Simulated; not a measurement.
**TiSi3: density, localisation and related maps**

Input

```
crystal:
  lattice:
    - [3.7954947071, 0.0, 0.0]
    - [0.0, 3.7954947071, 0.0]
    - [0.0, 0.0, 3.7954947071]
  atoms:
    - { symbol: Ti, position: [0.0, 0.0, 0.0] }
    - { symbol: Si, position: [0.5, 0.5, 0.0] }
    - { symbol: Si, position: [0.5, 0.0, 0.5] }
    - { symbol: Si, position: [0.0, 0.5, 0.5] }
basis:
  ecutwfc: 420
kpoints:
  mp_grid: { grid: [12, 12, 12] }
hamiltonian:
  xc: pbesol
scf:
  occupations: { method: gaussian, width: 0.1 }
output:
  forces: true
  stress: true
  eigenvalues: true
  write_density: true
  write_potential: true
  elf: true
  volumetric_format: npy
relax:
  adjacent_minimum: "off"
  f_tol: 0.01
  max_steps: 60
  cell: { stress_tol: 0.1 }
```

Run with:

```sh
dft run input.yaml --threads 1 --pin off --max-ram 2560MiB --backend cpu --events-out ev --progress --plain --runs-dir out
```

Below, planes, directions and counts refer to the conventional cell (a = 3.80 Å, b = 3.80 Å, c = 3.80 Å, α = 90.00°, β = 90.00°, γ = 90.00°).

The fields are those of the relaxed geometry.

Space group Pm-3m; a cell that goes back to a database of computed crystals (as listed there, or changed since), not necessarily the ambient phase; computed without spin polarisation.

Theory: DFT PBEsol, scalar-relativistic, plane waves, PAW.

Core electrons are frozen (PAW), and the valence fields are smoothed inside the atomic spheres.

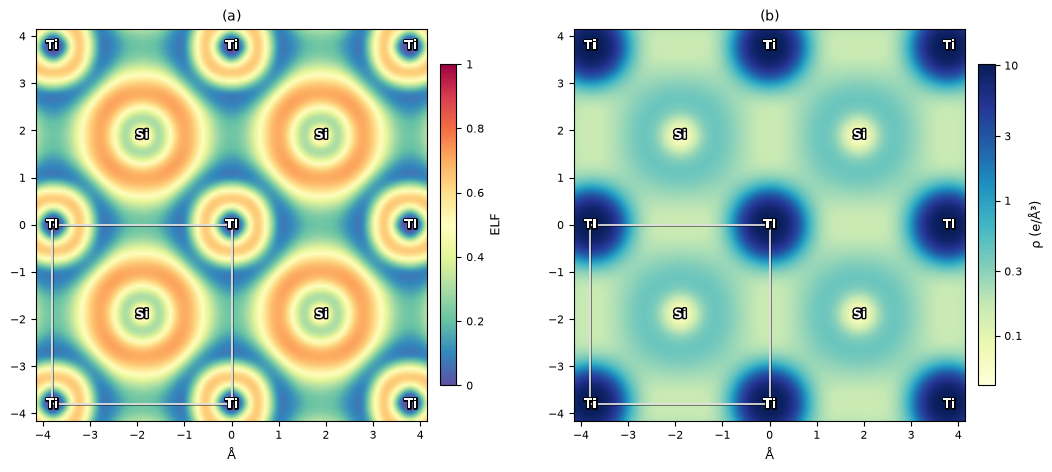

Figure 1. (a) electron localisation function; (b) valence charge density (pseudo) on the (100) plane of the conventional cell.

What does the map show?

- The section cuts through Ti and Si sites.
- Ti–Si (2.69 Å): ρ is about 0.27 e/Å³ halfway; the ELF peaks at about 0.70 in the valence shell of Si, 0.9 Å from its nucleus, and is about 0.35 at the midpoint.
- Between the atoms the lowest density in this plane is 0.15 e/Å³.
- The features right at Ti lie inside the PAW spheres, where the map follows smoothed inner orbitals and isn't to be read closely.

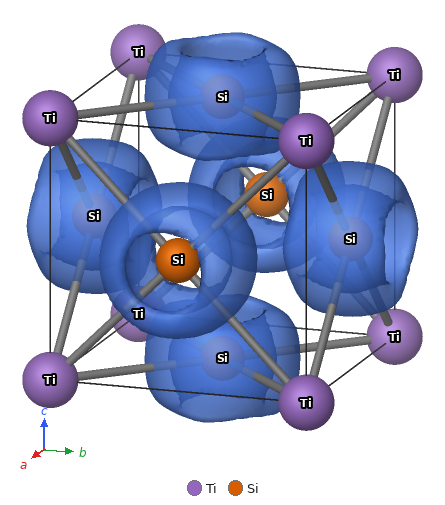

Figure 2. Isosurface of the electron localisation function at 0.65 (blue), seen slightly off an axis. Core shells and regions of very low density are left out. Sticks mark near contacts.

What do the ELF domains correspond to?

The ELF exceeds this value in three regions wrapped around Si (the valence shell of each), counted in one cell of 4 atoms. Regions shared between cells count once.

Metal or insulator at this level of theory?

It is gapless in this calculation (a metal or semimetal).

Run time: the PBEsol cell relaxation behind this (4 atoms in its input) needed 11 s of wall time on one thread of Intel Xeon 6975P-C (Granite Rapids), with a peak memory of 0.45 GiB. The host was shared, so the time is rough. The program was a development build.
